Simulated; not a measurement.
Geometry relaxation of AlNi$_{3}$ (part 2 of 4)

AlNi$_{3}$ (interface cell, 16 atoms in the cell); DFT PBE, scalar-relativistic, plane waves, PAW, spin-polarised; cutoff 420 eV, 10×10×3 k-mesh, Gaussian smearing of 0.1 eV, collinear spins. The structure derives from a Materials Project entry. It belongs to a series of runs on one base structure; here: antiphase boundary on (0 0 1), shift by [0.5, 0, 0.5] of the cube.

Geometry of the input (Å; fractional positions):
```
3.5667  0.0000  0.0000
0.0000  3.5667  0.0000
0.0000  0.0000  14.2667
Al 0.0000  0.0000  0.0000
Ni 0.0000  0.5000  0.1250
Ni 0.5000  0.0000  0.1250
Ni 0.5000  0.5000  0.0000
Al 0.0000  0.0000  0.2500
Ni 0.0000  0.5000  0.3750
Ni 0.5000  0.0000  0.3750
Ni 0.5000  0.5000  0.2500
Ni 0.0000  0.0000  0.5000
Ni 0.0000  0.5000  0.6250
Al 0.5000  0.0000  0.6250
Ni 0.5000  0.5000  0.5000
Ni 0.0000  0.0000  0.7500
Ni 0.0000  0.5000  0.8750
Al 0.5000  0.0000  0.8750
Ni 0.5000  0.5000  0.7500
```

The program's output, continued
```
SCF iter   1: F=—  HF=-72233.010669 eV  |F-HF|=—  |Δ(HF+E_count)|=         —  Δρ=3.94e-3 (↑1.86e-3 ↓3.94e-3)  dr2=3.76e-1  dr2_m=4.08e-3  M=2.247 μB ∫|m|=2.832 μB  β_m=0.30  ethr=1.78e-4  ⟨swp⟩=2.0  Hψ=72680  notcnv=0
preconditioner: auto → Kerker (q_TF=auto, 2.833 Å⁻¹)  [metal: Δε(μ)=0.002 eV  Ē_g=7.112 eV  σ=0.100 eV  W_gap=0.01  n_scr=84 (ndim 8)  ℏωp=31.6 eV  f_vac=0.000  D(μ)=14.37/eV (n_scr^D=156)]
spin=Collinear: Kerker preconditioning applied to the charge; magnetization (m = ρ↑ − ρ↓) channel mixes plain (no charge-response kernel on spin).
SCF iter   2: F=—  HF=-72233.007359 eV  |F-HF|=—  |Δ(HF+E_count)|=   3.31e-3  Δρ=3.46e-3 (↑2.77e-3 ↓3.46e-3)  dr2=7.00e-2  dr2_m=1.22e-3  M=2.295 μB ∫|m|=2.876 μB  β_m=0.25  ethr=1.65e-4  ⟨swp⟩=1.0  Hψ=20016  notcnv=0
SCF iter   3: F=—  HF=-72233.006189 eV  |F-HF|=—  |Δ(HF+E_count)|=   1.17e-3  Δρ=4.11e-3 (↑2.11e-3 ↓4.11e-3)  dr2=3.81e-1  dr2_m=2.83e-3  M=2.243 μB ∫|m|=2.823 μB  β_m=0.05  ethr=3.07e-5  ⟨swp⟩=1.2  Hψ=20497  notcnv=0  recentre
SCF iter   4: F=—  HF=-72233.004700 eV  |F-HF|=—  |Δ(HF+E_count)|=   1.49e-3  Δρ=2.22e-3 (↑1.78e-3 ↓2.22e-3)  dr2=6.63e-2  dr2_m=8.04e-4  M=2.283 μB ∫|m|=2.863 μB  β_m=0.07  ethr=3.07e-5  ⟨swp⟩=1.0  Hψ=20016  notcnv=0
SCF iter   5: F=—  HF=-72233.001337 eV  |F-HF|=—  |Δ(HF+E_count)|=   3.36e-3  Δρ=1.34e-3 (↑1.10e-3 ↓1.34e-3)  dr2=3.24e-2  dr2_m=2.05e-4  M=2.281 μB ∫|m|=2.859 μB  β_m=0.15  ethr=2.91e-5  ⟨swp⟩=1.0  Hψ=20016  notcnv=0
SCF iter   6: F=—  HF=-72232.998199 eV  |F-HF|=—  |Δ(HF+E_count)|=   3.14e-3  Δρ=5.94e-4 (↑3.38e-4 ↓5.94e-4)  dr2=2.45e-3  dr2_m=1.44e-4  M=2.277 μB ∫|m|=2.851 μB  β_m=0.35  ethr=1.42e-5  ⟨swp⟩=1.1  Hψ=20024  notcnv=0
SCF iter   7: F=—  HF=-72232.998048 eV  |F-HF|=—  |Δ(HF+E_count)|=   1.51e-4  Δρ=5.15e-4 (↑4.43e-4 ↓5.15e-4)  dr2=2.03e-3  dr2_m=8.34e-5  M=2.281 μB ∫|m|=2.855 μB  β_m=0.33  ethr=1.08e-6  ⟨swp⟩=1.6  Hψ=21315  notcnv=0
SCF iter   8: F=—  HF=-72232.997994 eV  |F-HF|=—  |Δ(HF+E_count)|=   5.45e-5  Δρ=5.28e-4 (↑3.58e-4 ↓5.28e-4)  dr2=1.11e-3  dr2_m=5.05e-5  M=2.285 μB ∫|m|=2.860 μB  β_m=0.26  ethr=8.90e-7  ⟨swp⟩=1.1  Hψ=20505  notcnv=0
SCF iter   9: F=—  HF=-72232.997944 eV  |F-HF|=—  |Δ(HF+E_count)|=   4.97e-5  Δρ=1.87e-4 (↑1.87e-4 ↓1.71e-4)  dr2=6.12e-5  dr2_m=3.21e-5  M=2.288 μB ∫|m|=2.864 μB  β_m=0.40  ethr=4.89e-7  ⟨swp⟩=1.1  Hψ=19896  notcnv=0
SCF iter  10: F=—  HF=-72232.997945 eV  |F-HF|=—  |Δ(HF+E_count)|=   1.48e-6  Δρ=1.51e-4 (↑1.47e-4 ↓1.51e-4)  dr2=5.35e-5  dr2_m=2.30e-5  M=2.290 μB ∫|m|=2.866 μB  β_m=0.70  ethr=2.68e-8  ⟨swp⟩=1.7  Hψ=23053  notcnv=0
SCF iter  11: F=—  HF=-72232.997989 eV  |F-HF|=—  |Δ(HF+E_count)|=   4.38e-5  Δρ=4.02e-4 (↑2.90e-4 ↓4.02e-4)  dr2=6.55e-4  dr2_m=1.02e-5  M=2.294 μB ∫|m|=2.873 μB  β_m=0.45  ethr=2.35e-8  ⟨swp⟩=2.0  Hψ=32692  notcnv=0  recentre
SCF iter  12: F=—  HF=-72232.997966 eV  |F-HF|=—  |Δ(HF+E_count)|=   2.32e-5  Δρ=2.81e-4 (↑2.14e-4 ↓2.81e-4)  dr2=7.27e-4  dr2_m=4.35e-6  M=2.293 μB ∫|m|=2.871 μB  β_m=0.31  ethr=2.35e-8  ⟨swp⟩=2.0  Hψ=35422  notcnv=0
SCF iter  13: F=—  HF=-72232.997951 eV  |F-HF|=—  |Δ(HF+E_count)|=   1.48e-5  Δρ=7.94e-5 (↑5.60e-5 ↓7.94e-5)  dr2=2.03e-5  dr2_m=1.53e-6  M=2.297 μB ∫|m|=2.876 μB  β_m=0.29  ethr=2.35e-8  ⟨swp⟩=2.0  Hψ=27397  notcnv=0
SCF iter  14: F=—  HF=-72232.997950 eV  |F-HF|=—  |Δ(HF+E_count)|=   9.63e-7  Δρ=3.61e-5 (↑3.09e-5 ↓3.61e-5)  dr2=3.14e-6  dr2_m=7.99e-7  M=2.297 μB ∫|m|=2.877 μB  β_m=0.47  ethr=8.88e-9  ⟨swp⟩=1.2  Hψ=20148  notcnv=0
SCF iter  15: F=—  HF=-72232.997951 eV  |F-HF|=—  |Δ(HF+E_count)|=   5.02e-7  Δρ=4.61e-5 (↑2.03e-5 ↓4.61e-5)  dr2=4.74e-6  dr2_m=4.11e-7  M=2.298 μB ∫|m|=2.879 μB  β_m=0.45  ethr=7.02e-10  ⟨swp⟩=9.9  Hψ=149977  notcnv=0
SCF iter  16: F=—  HF=-72232.997951 eV  |F-HF|=—  |Δ(HF+E_count)|=   2.60e-7  Δρ=4.72e-5 (↑2.99e-5 ↓4.72e-5)  dr2=1.57e-5  dr2_m=3.67e-7  M=2.299 μB ∫|m|=2.880 μB  β_m=0.44  ethr=1.38e-9  ⟨swp⟩=2.0  Hψ=27443  notcnv=0  recentre
SCF iter  17: F=—  HF=-72232.997951 eV  |F-HF|=—  |Δ(HF+E_count)|=   1.68e-8  Δρ=4.28e-5 (↑2.79e-5 ↓4.28e-5)  dr2=1.18e-5  dr2_m=2.16e-7  M=2.299 μB ∫|m|=2.880 μB  β_m=0.36  ethr=1.38e-9  ⟨swp⟩=2.1  Hψ=25269  notcnv=0
SCF iter  18: F=—  HF=-72232.997951 eV  |F-HF|=—  |Δ(HF+E_count)|=   3.06e-7  Δρ=1.62e-5 (↑1.01e-5 ↓1.62e-5)  dr2=1.80e-6  dr2_m=6.62e-8  M=2.299 μB ∫|m|=2.880 μB  β_m=0.41  ethr=1.38e-9  ⟨swp⟩=1.3  Hψ=20894  notcnv=0
SCF iter  19: F=—  HF=-72232.997951 eV  |F-HF|=—  |Δ(HF+E_count)|=   1.81e-8  Δρ=2.20e-5 (↑1.37e-5 ↓2.20e-5)  dr2=1.87e-6  dr2_m=6.87e-8  M=2.300 μB ∫|m|=2.880 μB  β_m=0.30  ethr=7.02e-10  ⟨swp⟩=7.4  Hψ=120947  notcnv=0
SCF iter  20: F=-72232.997951 eV  HF=-72232.997951 eV  |F-HF|=5.45e-8  |Δ(HF+E_count)|=   1.09e-7  Δρ=5.29e-6 (↑4.34e-6 ↓5.29e-6)  dr2=8.43e-8  dr2_m=1.34e-8  M=2.300 μB ∫|m|=2.881 μB  ethr=7.02e-10  ⟨swp⟩=6.0  Hψ=120176  notcnv=0
SCF 2 converged in 20 iterations: F = -72232.997951 eV  dr2 = 8.43e-8
[... from here on the iterations of each SCF are left out, up to the last one ...]
relax step   2: F+E_penalty+E_count = -72232.99795066 eV  Δ(F+E_penalty+E_count) = -1.733e-1 eV  max|allowed force component| = 8.251e-1 eV/Å  Δτ_max = 0.0613 Å  P = -0.016 GPa  Ω = 182.022 Å³  energy of the carried Pulay correction = -1.883e-4 eV  fix = [a, b, alpha, beta, gamma]  reactions: a +1.029, b -1.895 GPa  (20 SCF iters, dr2 threshold 1.60e-6 eV, accepted)
[... from here on the SCF iterations and repeated set-up lines of each step are left out, up to the last step ...]
SCF 3 converged in 18 iterations: F = -72233.070360 eV  dr2 = 1.09e-6
relax step   3: F+E_penalty+E_count = -72233.07035971 eV  Δ(F+E_penalty+E_count) = -7.241e-2 eV  max|allowed force component| = 1.382e-1 eV/Å  Δτ_max = 0.0651 Å  P = -0.427 GPa  Ω = 182.572 Å³  energy of the carried Pulay correction = -3.827e-4 eV  fix = [a, b, alpha, beta, gamma]  reactions: a +0.409, b -1.891 GPa  (18 SCF iters, dr2 threshold 1.60e-6 eV, accepted)
SCF 4 converged in 13 iterations: F = -72233.072450 eV  dr2 = 8.08e-7
relax step   4: F+E_penalty+E_count = -72233.07245007 eV  Δ(F+E_penalty+E_count) = -2.090e-3 eV  max|allowed force component| = 8.304e-3 eV/Å  Δτ_max = 0.0148 Å  P = -0.563 GPa  Ω = 182.774 Å³  energy of the carried Pulay correction = -4.536e-4 eV  fix = [a, b, alpha, beta, gamma]  reactions: a +0.251, b -1.925 GPa  (13 SCF iters, dr2 threshold 1.19e-6 eV, accepted)
Basis set: ecut = 420 eV, 3565 PW (Γ), exchange–correlation on 48×48×200 points (8 copies of the dense FFT grid, shifted against one another)
Initial wavefunctions: pseudopotential atomic-orbital guess (no wavefunctions were taken with the density)
iter 1 solved again at ethr=2.02e-7 eV; its pass at ethr=3.10e-3 eV (dr2=4.60e-4 eV) is discarded
SCF iter   1: F=—  HF=-72233.072686 eV  |F-HF|=—  |Δ(HF+E_count)|=         —  Δρ=1.15e-4 (↑1.11e-4 ↓1.15e-4)  dr2=2.76e-6  dr2_m=4.42e-7  M=2.279 μB ∫|m|=2.842 μB  β_m=0.30  ethr=2.02e-7  ⟨swp⟩=3.0  Hψ=123493  notcnv=0
preconditioner: auto → Kerker (q_TF=auto, 2.831 Å⁻¹)  [metal: Δε(μ)=0.001 eV  Ē_g=7.085 eV  σ=0.100 eV  W_gap=0.01  n_scr=84 (ndim 8)  ℏωp=31.6 eV  f_vac=0.000  D(μ)=14.23/eV (n_scr^D=148)]
spin=Collinear: Kerker preconditioning applied to the charge; magnetization (m = ρ↑ − ρ↓) channel mixes plain (no charge-response kernel on spin).
SCF iter   2: F=—  HF=-72233.072790 eV  |F-HF|=—  |Δ(HF+E_count)|=   1.04e-4  Δρ=8.23e-5 (↑7.91e-5 ↓8.23e-5)  dr2=3.27e-6  dr2_m=1.99e-7  M=2.279 μB ∫|m|=2.842 μB  β_m=0.30  ethr=1.21e-9  ⟨swp⟩=2.0  Hψ=22943  notcnv=0
SCF iter   3: F=—  HF=-72233.072835 eV  |F-HF|=—  |Δ(HF+E_count)|=   4.50e-5  Δρ=6.61e-5 (↑6.07e-5 ↓6.61e-5)  dr2=5.63e-6  dr2_m=2.33e-7  M=2.279 μB ∫|m|=2.842 μB  β_m=0.34  ethr=1.21e-9  ⟨swp⟩=1.0  Hψ=20016  notcnv=0
SCF iter   4: F=—  HF=-72233.072896 eV  |F-HF|=—  |Δ(HF+E_count)|=   6.14e-5  Δρ=1.50e-5 (↑9.15e-6 ↓1.50e-5)  dr2=9.11e-7  dr2_m=3.39e-8  M=2.279 μB ∫|m|=2.842 μB  β_m=0.25  ethr=1.21e-9  ⟨swp⟩=1.0  Hψ=20016  notcnv=0
SCF iter   5: F=—  HF=-72233.072896 eV  |F-HF|=—  |Δ(HF+E_count)|=   4.01e-8  Δρ=5.07e-6 (↑2.42e-6 ↓5.07e-6)  dr2=1.04e-7  dr2_m=2.01e-8  M=2.279 μB ∫|m|=2.842 μB  β_m=0.44  ethr=3.99e-10  ⟨swp⟩=1.0  Hψ=20016  notcnv=0
SCF iter   6: F=—  HF=-72233.072896 eV  |F-HF|=—  |Δ(HF+E_count)|=   1.38e-8  Δρ=6.69e-6 (↑3.29e-6 ↓6.69e-6)  dr2=3.00e-7  dr2_m=2.06e-8  M=2.279 μB ∫|m|=2.843 μB  β_m=0.56  ethr=4.54e-11  ⟨swp⟩=1.0  Hψ=20016  notcnv=0  recentre
SCF iter   7: F=—  HF=-72233.072896 eV  |F-HF|=—  |Δ(HF+E_count)|=   3.44e-8  Δρ=1.20e-5 (↑8.65e-6 ↓1.20e-5)  dr2=6.71e-7  dr2_m=9.33e-9  M=2.279 μB ∫|m|=2.843 μB  β_m=0.36  ethr=4.54e-11  ⟨swp⟩=2.0  Hψ=27646  notcnv=0
SCF iter   8: F=—  HF=-72233.072896 eV  |F-HF|=—  |Δ(HF+E_count)|=   3.93e-8  Δρ=1.81e-6 (↑1.41e-6 ↓1.81e-6)  dr2=1.96e-8  dr2_m=1.08e-9  M=2.279 μB ∫|m|=2.843 μB  β_m=0.50  ethr=4.54e-11  ⟨swp⟩=2.0  Hψ=26999  notcnv=0
SCF iter   9: F=—  HF=-72233.072895 eV  |F-HF|=—  |Δ(HF+E_count)|=   8.23e-7  Δρ=2.08e-6 (↑1.77e-6 ↓2.08e-6)  dr2=1.73e-8  dr2_m=3.42e-10  M=2.279 μB ∫|m|=2.843 μB  β_m=0.47  ethr=8.61e-12  ⟨swp⟩=2.0  Hψ=23702  notcnv=0
SCF iter  10: F=—  HF=-72233.072895 eV  |F-HF|=—  |Δ(HF+E_count)|=  9.60e-10  Δρ=2.15e-6 (↑1.54e-6 ↓2.15e-6)  dr2=1.75e-8  dr2_m=4.22e-10  M=2.279 μB ∫|m|=2.843 μB  β_m=0.37  ethr=7.60e-12  ⟨swp⟩=2.0  Hψ=23830  notcnv=0
SCF iter  11: F=—  HF=-72233.072895 eV  |F-HF|=—  |Δ(HF+E_count)|=  1.46e-10  Δρ=1.09e-6 (↑3.75e-7 ↓1.09e-6)  dr2=3.35e-9  dr2_m=4.58e-10  M=2.279 μB ∫|m|=2.843 μB  β_m=0.33  ethr=7.60e-12  ⟨swp⟩=2.2  Hψ=26328  notcnv=0
SCF iter  12: F=—  HF=-72233.072895 eV  |F-HF|=—  |Δ(HF+E_count)|=  8.15e-10  Δρ=3.73e-7 (↑2.95e-7 ↓3.73e-7)  dr2=8.32e-10  dr2_m=4.87e-11  M=2.279 μB ∫|m|=2.843 μB  β_m=0.42  ethr=1.47e-12  ⟨swp⟩=1.5  Hψ=21867  notcnv=0
SCF iter  13: F=—  HF=-72233.072895 eV  |F-HF|=—  |Δ(HF+E_count)|=  5.68e-10  Δρ=4.89e-7 (↑3.81e-7 ↓4.89e-7)  dr2=1.14e-9  dr2_m=2.22e-11  M=2.279 μB ∫|m|=2.843 μB  β_m=0.28  ethr=1.00e-12  ⟨swp⟩=5.0  Hψ=87084  notcnv=0
SCF iter  14: F=-72233.072895 eV  HF=-72233.072895 eV  |F-HF|=4.51e-10  |Δ(HF+E_count)|=    0.00e0  Δρ=3.43e-7 (↑2.98e-7 ↓3.43e-7)  dr2=5.45e-10  dr2_m=2.95e-11  M=2.279 μB ∫|m|=2.843 μB  ethr=1.00e-12  ⟨swp⟩=4.1  Hψ=90547  notcnv=0
SCF 5 converged in 14 iterations: F = -72233.072895 eV  dr2 = 5.45e-10
relax step   5: F+E_penalty+E_count = -72233.07289527 eV  Δ(F+E_penalty+E_count) = -4.452e-4 eV  max|allowed force component| = 8.268e-3 eV/Å  Δτ_max = 0.0000 Å  P = -0.564 GPa  Ω = 182.774 Å³  fix = [a, b, alpha, beta, gamma]  reactions: a +0.250, b -1.926 GPa  stress off target by 1.53e-2 GPa on what of the cell is left free  SCF on the basis re-selected at this cell (its energy is not comparable with the rows above)  (14 SCF iters)
```

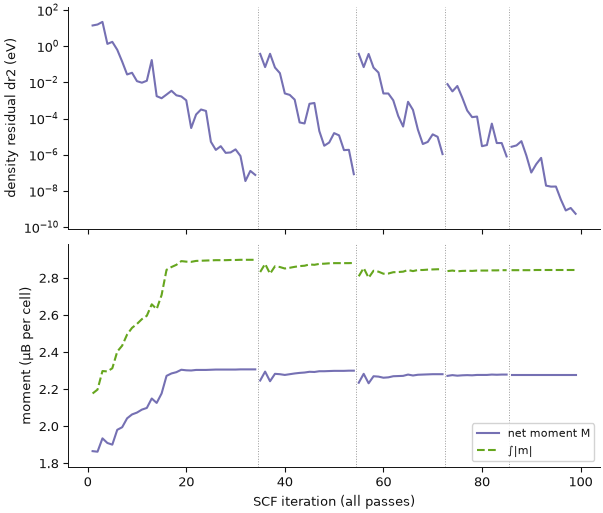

*Convergence of the self-consistent field: density residual dr2 and magnetic moment against the SCF iteration. The dotted lines part the SCF passes of the relaxation: geometry steps, rejected trials and re-solves on a re-selected basis.*

The 5 passes take 13 to 34 iterations each, 99 in all. The net moment goes from 1.9 to 2.3 μB per cell.

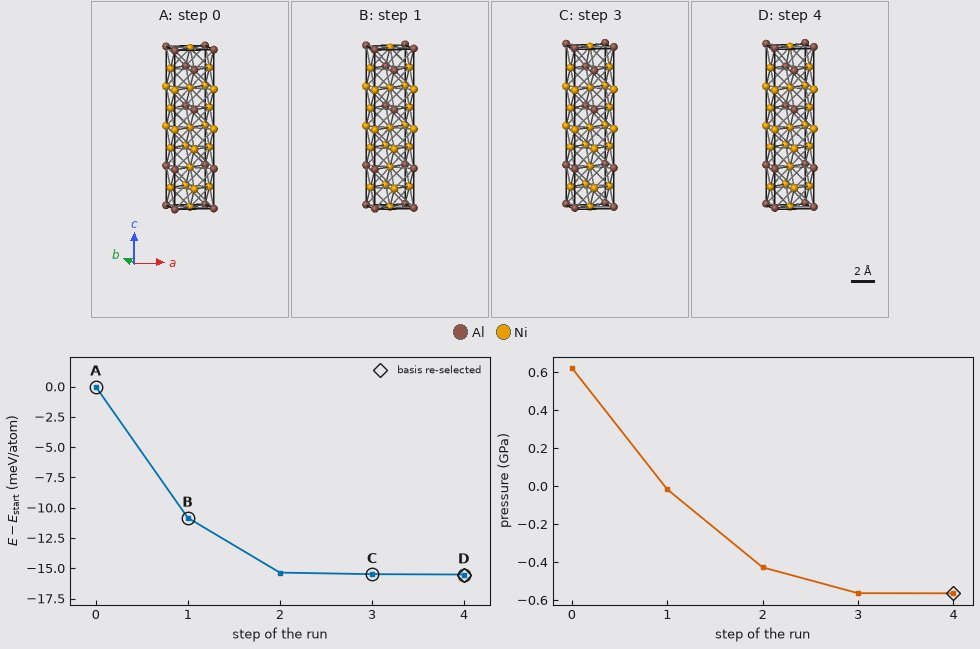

*Frames of the relaxation (ball-and-stick view of the cell of the calculation, seen slightly off an axis) above the curves, on which the letters mark them (the first geometry is step 0 here and step 1 in the log).*

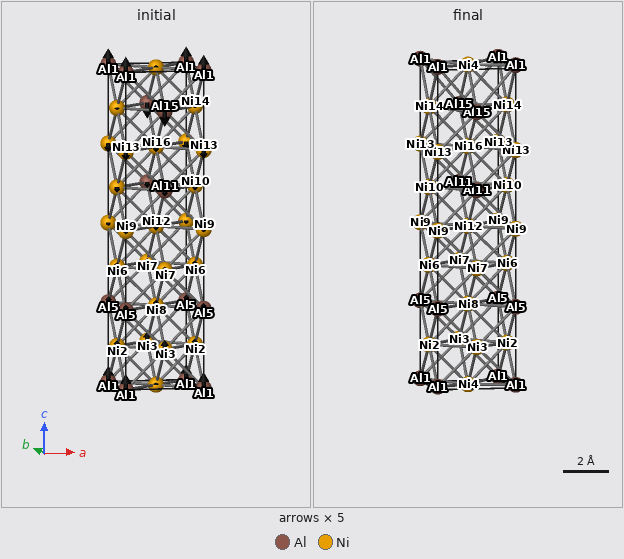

*Before (left) and after (right) the relaxation, at one scale (ball-and-stick view of the cell of the calculation, seen slightly off an axis). The black arrows give the displacements (without the part carried along by the change of the cell), magnified 5 times.*

After 3 geometry steps the energy has fallen by 15.5 meV per atom. Largest force component: 1.6 eV/Å at the start, 0.0083 eV/Å at the end. Pressure: 0.62 GPa at the start and −0.56 GPa at the end. The largest moves relative to the cell, 0.14 Å, are those of Al1 and Al15. Largest moves by element: Al 0.14 Å, Ni 0.08 Å. The volume changes by +0.7 %, with a = b stay at 3.567 Å, c 14.267 → 14.368 Å (+0.7 %). Distances before and after: Al1–Al15 2.522 → 2.740 Å, Al1–Ni14 2.522 → 2.649 Å, Al15–Ni16 2.522 → 2.467 Å, Ni13–Ni14 2.522 → 2.576 Å. A last SCF at the same geometry on a re-selected plane-wave basis shifts the energy by next to nothing (0.0 meV per atom). (Atoms are counted from 1 in the order of the input.)

```
basis re-selected at this cell: Δ(F+E_penalty+E_count) = -4.452e-4 eV, ΔP = -0.001 GPa vs the last step (what re-selecting the basis moved, of the pressure what is left beyond the Pulay correction that the steps carried, after the strain that the cell walked since its last selection, with what the two solves' SCF thresholds leave and, on support functions, any second-order correction that the steps lacked; it is no measure of the basis error at this ecutwfc). The dense FFT grid was sized anew with the basis: this SCF ran on 24×24×100 points, the steps before it on 24×24×96, so part of this shift can come from that change (see relax.cell in the input reference). This SCF's stress stands 1.53e-2 GPa from its target on what of the cell is left free (relax.cell.stress_tol is 1.00e-1 GPa) and its largest allowed force component is 8.27e-3 eV/Å (relax.f_tol is 2.00e-2 eV/Å): within both
SCF converged after 14 iterations
Magnetization: 2.2793 μB (115.1397 up, 112.8603 down)
Absolute magnetization: 2.8450 μB (∫|ρ↑−ρ↓|, with the PAW one-centre terms)
Spin contamination: 0.0570 ħ² per cell (⟨S²⟩ above its minimum at these occupations)
Per-site moments (μB) at R_I (Å): [(-0.005264709344556294, 1.0174950772493518), (0.13135749476743575, 1.0174950772493518), (0.14756230665513576, 1.0269553351747065), (0.04956161202087696, 1.041541647041309), (-0.01499915009398265, 1.0350342764904117), (0.34388822787904605, 1.020548023773695), (0.35216633243648965, 1.0237184584616594), (0.23869208030046318, 1.0339623293909344), (0.35216633243649, 1.0237184584616594), (0.23869208030046252, 1.0339623293909344), (-0.014999150093983291, 1.0350342764904112), (0.34388822787904627, 1.020548023773695), (0.1475623066551356, 1.026955335174706), (0.049561612020877444, 1.041541647041309), (-0.005264709344556031, 1.0174950772493512), (0.13135749476743547, 1.0174950772493512)]
Free energy (F): -72233.072895 eV
Harris-Foulkes:  -72233.072895 eV  (|F-HF|=4.51e-10)
Internal energy: -72233.001734 eV  (E = F + TS)
E sigma→0 (E₀):  -72233.037315 eV
Entropy (-TS):   -0.071161 eV (-4.448 meV/atom)
Fermi energy:    15.682923 eV
--- Per-component energies (eV) ---
  E_band       = -3775.590877
  E_kinetic    = 3503.715849
  E_local      = -52339.253441  (includes V_loc(G=0)·N_el)
  E_nonlocal   = 7674.288932
  E_hartree    = 22583.344578
  E_xc         = -1184.094111
  E_vxc        = -1438.010948  (∫ρ·V_xc dr)
  E_paw        = -21439.379490  (= ΣΔE_a)
  E_vpaw       = -6343.025999  (= ΣTr[D̂ρ^β])
  E_aug_tail   = 0.005955  (compensation charges beyond the density's cutoff)
  E_ewald      = -31031.630007
  E_smearing   = -0.071161  (= −TS)
  E_closure    = 0.000000  (closes the sum)
  Σ components = -72233.072895   (vs F -72233.072895, Δ=0.00e0)
```
